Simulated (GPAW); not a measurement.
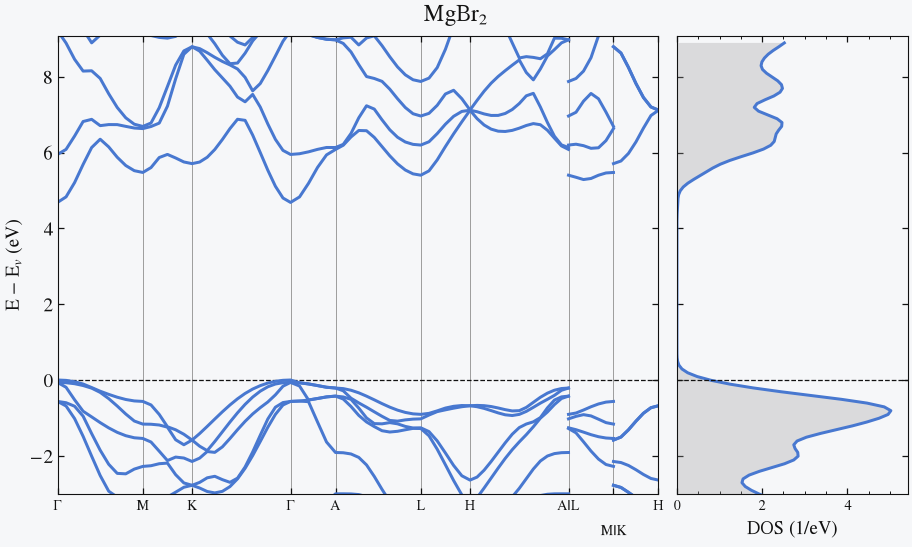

Band structure and density of states. Energies are counted from the top of the valence band. The DOS curve is built from the levels of the k mesh with Gaussians 0.55 eV wide, which also blur the band edges; ripples of that width can come from the mesh.

Calculation on CdI2-type MgBr$_{2}$, space group P-3m1, 3 atoms in the cell; a = 3.658 Å, c = 6.010 Å (hexagonal axes).

Computed with GPAW 26.7.0: PBEsol, PAW data sets generated in the run's folder for this functional, no spin polarisation, no spin-orbit coupling, 7×7×4 k mesh, 800 eV cutoff, Fermi-Dirac smearing of 0.05 eV.

Question: What does the band structure say about the gap?

Answer: The material is gapped. The gap along this path is 4.68 eV and direct: both edges lie at Γ.

Question: How much do the top valence band and the lowest conduction band disperse along the path?

Answer: The top valence band spans 1.6 eV and the lowest conduction band 2.4 eV.

Question: How many bands meet at the valence-band top?

Answer: The top valence level at Γ is a single band, not degenerate (spin aside). The next level lies only 0.06 eV lower.

Question: Where is the tallest peak of the filled states in the window?

Answer: Within the window shown, the tallest peak of the filled states lies 0.8 eV under the valence-band top, at about 5 states per eV and cell.

The cell's inner coordinates are idealised or old. Spin-orbit coupling is left out, which matters for Br. The cell is under a strain of −4 % (hydrostatic). LDA, GGA and most meta-GGA functionals understate gaps. The cell is at 5 GPa in this functional.

Run time: the PBEsol band structure behind this (3 atoms in its input) needed 2.1 min (wall time) on one thread of Arm Neoverse V1. The host was shared with other jobs.
